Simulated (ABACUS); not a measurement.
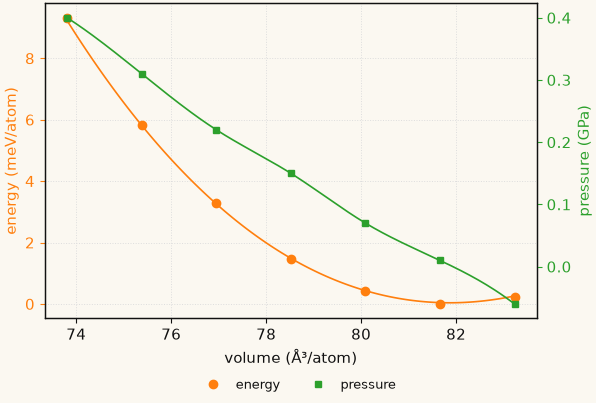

The figure shows the energy and pressure against volume for K, space group Im-3m (No. 229).

Cell as given: a = 4.672 Å, b = 4.672 Å, c = 4.672 Å, α = 109.47°, β = 109.47°, γ = 109.47°; 1 atom.

How it was computed, with ABACUS 3.10.1: DFT in plane waves or numerical atomic orbitals with pseudopotentials, no spin polarisation; energies at scaled volumes of the given cell, shape and fractions fixed, counted from the fit's minimum, third-order Birch-Murnaghan fit. Level: HCTH407.

- k mesh: 6×6×6
- occupations: Fermi–Dirac
- smearing width: 0.05 eV
- potentials: PseudoDojo NC SR 0.5 PBE standard
- wave cutoff: 1007 eV
- density cutoff: 4027 eV
- program settings: basis pw

### Give the fitted equation-of-state parameters.

A third-order Birch–Murnaghan fit gives V0 = 81.86 Å³/atom, B0 = 3.2 GPa and B′ = 3.4.

### How does the pressure vary with volume?

It falls from 0.40 GPa at volume 73.81 Å³/atom to −0.06 GPa at 83.23 Å³/atom, and changes sign near 81.9 Å³/atom.

Cost: 7 of the runs behind this (HCTH407 equation of state) took 9.7 to 17 s of wall time each (median 14 s), on 4 MPI ranks of Intel Xeon 6975P-C (Granite Rapids). The hosts were shared, so the times are rough.
